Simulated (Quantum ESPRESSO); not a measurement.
**Cu: 7 runs along one coordinate**

System: Cu (P6₃/mmc, 2 atoms in the cell).
Method: Kohn-Sham DFT of a periodic cell, PBEsol, GBRV 1.5 PBEsol, no spin polarisation (Quantum ESPRESSO 7.5).

The 7 runs differ only in the geometry, by an even scaling of the cell at fixed fractional positions. The structure derives from a Materials Project entry.

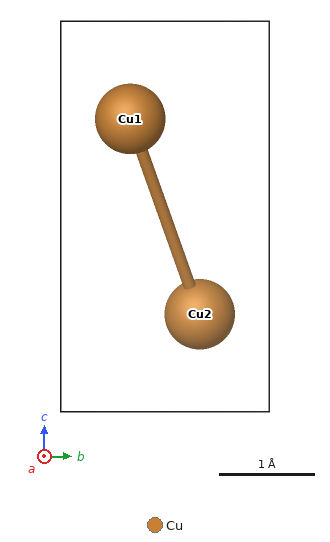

Figure 1. The structure of run 4 (ball-and-stick view of the cell of the calculation, along the a axis; atoms are numbered from 1 in the order of the input). An atom can appear more than once, as a periodic image.

## The input of run 4
```
&CONTROL
  calculation = 'scf'
  prefix = 'pwscf'
  outdir = './tmp'
  pseudo_dir = './pseudo'
  tprnfor = .true.
  tstress = .true.
  disk_io = 'low'
/
&SYSTEM
  ibrav = 0
  celldm(1) = 8
  nat = 2
  ntyp = 1
  ecutwfc = 56
  ecutrho = 448
  nbnd = 27
  occupations = 'smearing'
  smearing = 'fd'
  degauss = 0.00367493
/
&ELECTRONS
  conv_thr = 4d-10
  electron_maxstep = 120
  mixing_beta = 0.5
/
ATOMIC_SPECIES
Cu    63.5460 cu_pbesol_v1.2.uspp.F.UPF
CELL_PARAMETERS alat
  0.5985935849060   0.0000000000000   0.0000000000000
 -0.2992967924530   0.5183972510728   0.0000000000000
  0.0000000000000   0.0000000000000   0.9714541072598
ATOMIC_POSITIONS crystal
Cu     0.6666666667    0.3333333333    0.7500000000
Cu     0.3333333333    0.6666666667    0.2500000000
K_POINTS automatic
12 12 7 0 0 0
```

## File pp_density.in of run 4
```
&INPUTPP
  prefix = 'pwscf'
  outdir = './tmp'
  filplot = 'density.dat'
  plot_num = 0
/
&PLOT
  nfile = 1
  filepp(1) = 'density.dat'
  iflag = 3
  output_format = 6
  fileout = 'density.cube'
/
```

## File pp_potential.in of run 4
```
&INPUTPP
  prefix = 'pwscf'
  outdir = './tmp'
  filplot = 'potential.dat'
  plot_num = 11
/
&PLOT
  nfile = 1
  filepp(1) = 'potential.dat'
  iflag = 3
  output_format = 6
  fileout = 'potential.cube'
/
```

Command:
```bash
OMP_NUM_THREADS=1 mpirun -n 2 pw.x -nk 2 -in pw.in > pw.out
OMP_NUM_THREADS=1 mpirun -n 1 pp.x -in pp_density.in > pp_density.out
OMP_NUM_THREADS=1 mpirun -n 1 pp.x -in pp_potential.in > pp_potential.out
```

Lattice vectors (Å) and fractional positions of run 4:
```
   2.534097    0.000000    0.000000
  -1.267048    2.194592    0.000000
   0.000000    0.000000    4.112571
Cu  0.666667  0.333333  0.750000
Cu  0.333333  0.666667  0.250000
```

Run 2 has the same physical settings and fractional positions; its lattice vectors (Å) are:
```
   2.499848    0.000000    0.000000
  -1.249924    2.164932    0.000000
   0.000000    0.000000    4.056989
```

## Results, with one run withheld

```csv
run,volume per atom (Å³),"free energy per atom, from the lowest run given (meV)",pressure (GPa)
1,10.749,19.90,10.24
2,10.978,?,?
3,11.207,1.24,2.07
4,11.436,0.00,−1.34
5,11.664,3.40,−4.35
6,11.893,10.87,−7.15
7,12.122,22.00,−9.43
```

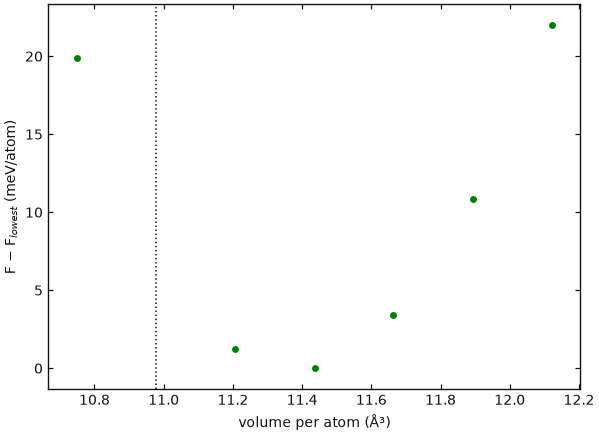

Figure 2. Free energy per atom of the runs given; the dotted line marks run 2.

What should run 2 give?

A cubic polynomial in V^(−2/3) (the Birch–Murnaghan form), fitted to the 6 runs given, misses them by at most 0.02 meV per atom. With x = V^(−2/3) − 0.19631 Å⁻², it reads F = 0.49234 − 917.26 x + 3.3452e+05 x² + 7.3987e+05 x³ (meV per atom). At run 2 it gives 7.64 meV per atom, and the run itself gives 7.64. The slope of the fit gives a pressure −dF/dV of 6.45 GPa there, and the run prints 5.84 GPa. The two needn't agree exactly: the fit is approximate, and the printed stress carries an error of its own. The fit has its minimum at 11.378 Å³ per atom, where V d²F/dV² gives 165 GPa. Cell shape and fractional positions are held, so this is the stiffness under even scaling; the relaxed bulk modulus wasn't computed.

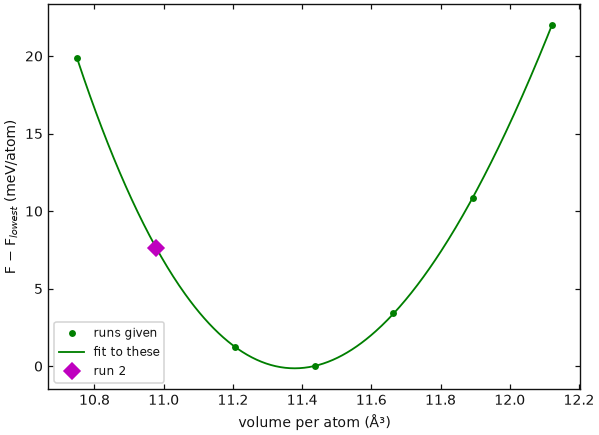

Figure 3. The fit and the withheld run.

## Some lines of the output (run 2)
```
[...]
     total energy              =    -807.02377853 Ry
     total energy              =    -807.02249434 Ry
     total energy              =    -807.02287657 Ry
     total energy              =    -807.02287970 Ry
     total energy              =    -807.02287763 Ry
     total energy              =    -807.02287572 Ry
     total energy              =    -807.02287720 Ry
     total energy              =    -807.02287789 Ry
     total energy              =    -807.02287791 Ry
     the Fermi energy is    17.4227 ev
!    total energy              =    -807.02287791 Ry
     The total energy is F=E-TS. E is the sum of the following terms:
     Computing stress (Cartesian axis) and pressure
          total   stress  (Ry/bohr**3)                   (kbar)     P=       58.42
```

Time and hardware: 7 timed runs behind this (PBEsol single point; inputs of 2 atoms) needed 29 to 36 s of wall time each (median 34 s), on 2 MPI ranks of Arm Neoverse V2. The hosts were shared with other jobs, which can slow a run.
